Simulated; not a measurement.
Zn$_{3}$CdS$_{4}$ and related structures: several calculations on one system

## 1. Relaxation

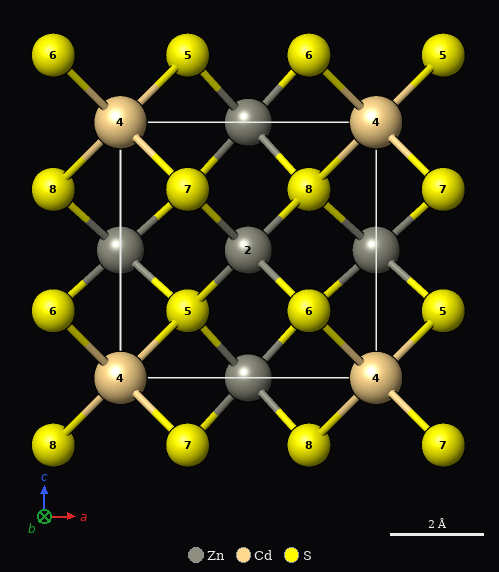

Starting structure of a crystal of Zn$_{3}$CdS$_{4}$ (set up in P-43m). A ball-and-stick model of the cell of the calculation, seen along the b axis.

These are results of DFT PBE, scalar-relativistic, plane waves, PAW, not measurements.

Input file:
```yaml
crystal:
  lattice:
    - [5.51101202, 0.0, 0.0]
    - [0.0, 5.51101202, 0.0]
    - [0.0, 0.0, 5.51101202]
  atoms:
    - { symbol: Zn, position: [0.0, 0.5, 0.5] }
    - { symbol: Zn, position: [0.5, 0.0, 0.5] }
    - { symbol: Zn, position: [0.5, 0.5, 0.0] }
    - { symbol: Cd, position: [0.0, 0.0, 0.0] }
    - { symbol: S, position: [0.26268019, 0.26268019, 0.26268019] }
    - { symbol: S, position: [0.73731981, 0.73731981, 0.26268019] }
    - { symbol: S, position: [0.26268019, 0.73731981, 0.73731981] }
    - { symbol: S, position: [0.73731981, 0.26268019, 0.73731981] }
basis:
  ecutwfc: 420
kpoints:
  mp_grid: { grid: [6, 6, 6] }
hamiltonian:
  xc: pbe
scf:
  occupations: { method: gaussian, width: 0.02 }
output:
  forces: true
  stress: true
  eigenvalues: true
relax:
  adjacent_minimum: "off"
  f_tol: 0.005
  max_steps: 80
  cell: { stress_tol: 0.05 }
```

Launched with:
```bash
dft run input.yaml --threads 4 --pin off --max-ram 9216MiB --backend cpu --events-out ev --progress --plain --runs-dir out
```

Predict the outcome.

Over 2 accepted moves (3 points after the start) the energy falls by 29.4 meV per cell of the calculation. The largest force component goes from 0.02 to 0.005 eV/Å. Pressure: 1.97 GPa at the start and 0.03 GPa at the end. At 1 point the geometry stayed and the basis and grid were re-selected for the new cell (energy shift of 1.6 meV per cell of the calculation at most each time). The largest moves relative to the cell, 0.005 Å, are those of S5, S6, S7 and S8. S6 goes along [1 1 −1]. Cd and Zn stay in place. The volume changes by +2.9 %, with a = b = c 5.511 → 5.563 Å (+0.9 %). Some distances before and after: Zn1–S5 2.349 → 2.373 Å, Cd4–S5 2.507 → 2.526 Å. The space group stays P-43m (No. 215).

History of the run:

```json
{"step": "0", "E − E(0), meV/atom": "0.00", "largest force component, eV/Å": "0.0202", "pressure, GPa": "1.97", "volume, Å³/atom": "20.922", "note": ""}
{"step": "1", "E − E(0), meV/atom": "-3.06", "largest force component, eV/Å": "0.0368", "pressure, GPa": "0.61", "volume, Å³/atom": "21.327", "note": ""}
{"step": "2", "E − E(0), meV/atom": "-3.47", "largest force component, eV/Å": "0.0049", "pressure, GPa": "0.03", "volume, Å³/atom": "21.522", "note": ""}
{"step": "3", "E − E(0), meV/atom": "-3.68", "largest force component, eV/Å": "0.0050", "pressure, GPa": "0.03", "volume, Å³/atom": "21.522", "note": "same geometry, new basis"}
```

The end point in the same view:

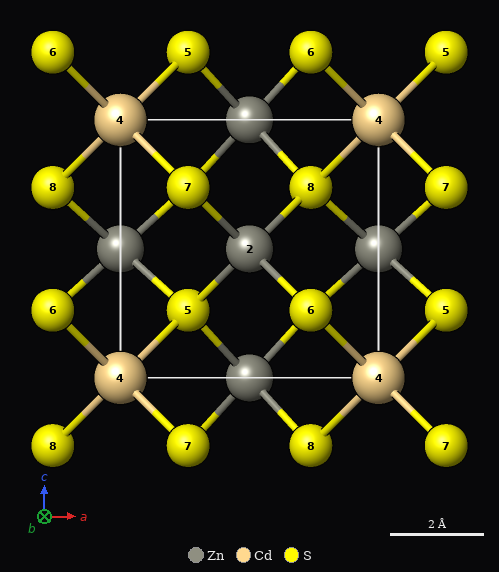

## 2. Relaxation

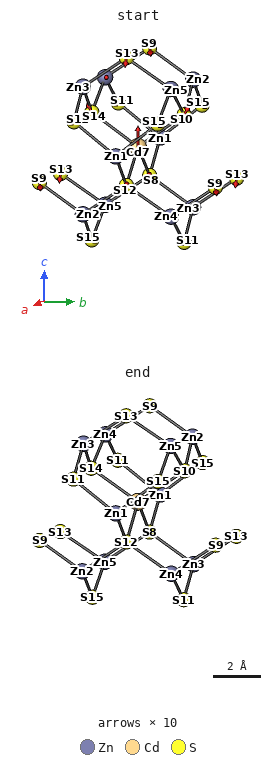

The structure of a defect cell of composition Zn$_{5}$Cd$_{2}$S$_{8}$ before (top) and after (bottom) a relaxation, at one scale. The red arrows give the displacements, magnified 10 times.

The picture is a ball-and-stick view of the atoms within 5.0 Å of the atom that moves most (axes of the conventional cell (2 times the calculation's cell)), seen slightly off an axis. Lengths and directions refer to the drawn axes.

Case: Zn vacancy, atoms relaxed.

Level of theory: DFT PBE, scalar-relativistic, plane waves, PAW.

Input
```yaml
crystal:
  lattice:
    - [-5.5631914295, 5.5631914295, 0.0]
    - [0.0, 5.5631914295, -5.5631914295]
    - [-5.5631914295, 0.0, -5.5631914295]
  atoms:
    - { symbol: Zn, position: [0.0, 0.5, 0.0] }
    - { symbol: Zn, position: [0.0, 0.0, 0.5] }
    - { symbol: Zn, position: [0.5, 0.5, 0.0] }
    - { symbol: Zn, position: [0.0, 0.5, 0.5] }
    - { symbol: Zn, position: [0.5, 0.0, 0.0] }
    - { symbol: Cd, position: [0.0, 0.0, 0.0] }
    - { symbol: Cd, position: [0.5, 0.5, 0.5] }
    - { symbol: S, position: [0.6310560437, 0.6310560437, 0.106831869] }
    - { symbol: S, position: [0.1310560437, 0.1310560437, 0.606831869] }
    - { symbol: S, position: [0.6310560437, 0.106831869, 0.6310560437] }
    - { symbol: S, position: [0.1310560437, 0.606831869, 0.1310560437] }
    - { symbol: S, position: [0.106831869, 0.6310560437, 0.6310560437] }
    - { symbol: S, position: [0.606831869, 0.1310560437, 0.1310560437] }
    - { symbol: S, position: [0.6310560437, 0.6310560437, 0.6310560437] }
    - { symbol: S, position: [0.1310560437, 0.1310560437, 0.1310560437] }
basis:
  ecutwfc: 420
kpoints:
  mp_grid: { grid: [4, 4, 4] }
hamiltonian:
  xc: pbe
scf:
  occupations: { method: gaussian, width: 0.05 }
output:
  forces: true
  stress: true
  eigenvalues: true
relax:
  adjacent_minimum: "off"
  f_tol: 0.02
  max_steps: 50
```

Launched with:
```bash
dft run input.yaml --threads 4 --pin off --max-ram 9216MiB --backend cpu --events-out ev --progress --plain --runs-dir out
```

**Describe what moved and what it gained.**

Over 3 geometry steps the energy falls by 63.6 meV per cell of the calculation. Largest force component: 0.36 eV/Å at the start, 0.014 eV/Å at the end. The largest moves, 0.095 Å, are those of Cd6 and Cd7. Cd7 goes along +c. By element the largest moves are Cd 0.095 Å, S 0.050 Å, Zn 0.028 Å. The lattice vectors keep their values. Some distances before and after: Zn2–S10 2.373 → 2.335 Å, Cd7–S12 2.526 → 2.554 Å, Zn2–S12 2.373 → 2.396 Å, Cd7–S10 2.526 → 2.517 Å. Bond angles that change, for instance: S8–Cd7–S12 109.5° → 106.0°, S10–Cd7–S14 109.5° → 112.1°.

Limits of the set-up: the periodic images lie only 7.9 Å apart, so the values are limited by the cell's size.

## 3. Path

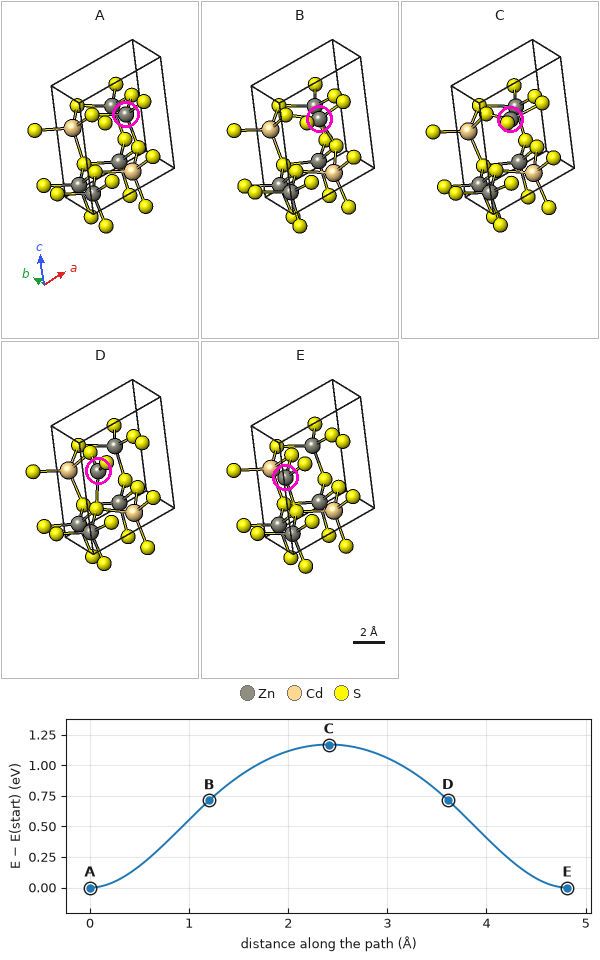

A nudged-elastic-band calculation for a defect cell of composition Zn5Cd2S8 with a Zn vacancy (15 atoms in the cell). Images are numbered from 0 (start) to 4 (end). Frames A to E are images 0, 1, 2, 3, 4. The picture is a ball-and-stick view of the reduced simulation cell (origin moved), seen slightly off an axis. The moving atom is ringed, with any periodic copies. Lengths and directions refer to the drawn axes. Bonds to atoms that aren't drawn are left out.

Method: DFT PBE, scalar-relativistic, plane waves, PAW. Run with plane-wave cutoff 420 eV; k-point mesh 4 × 4 × 4; Gaussian smearing 0.05 eV; 3 movable images; no climbing image; force threshold 0.05 eV/Å; iteration limit 60.

Question: Describe the mechanism and the energy profile.

Answer: The two ends have the same energy, and the highest point, image 2, lies 1.17 eV above the start. It is a vacancy jump: a nearby atom moves into the empty site and leaves its own site empty. A Zn atom travels furthest, 3.93 Å from end to end, along −a, on a path that bends up to 0.81 Å away from the straight line. At the highest image its nearest neighbour (S) is 2.21 Å away, against 2.33 Å at the start, and the surrounding atoms stand up to 0.50 Å off the mean of their end positions. The band converged in 10 iterations. The largest component of the band force went from 86 to 0.041 eV/Å. No image climbed, so unless symmetry puts the highest image on the saddle point, the true maximum along this path can be higher.

Limits of the set-up: the periodic images lie only 7.9 Å apart, so the values are limited by the cell's size.

The run took 8.7 min on 4 threads of Intel(R) Xeon(R) 6975P-C (Granite Rapids), with other jobs on the host, peak memory 3.5 GiB.
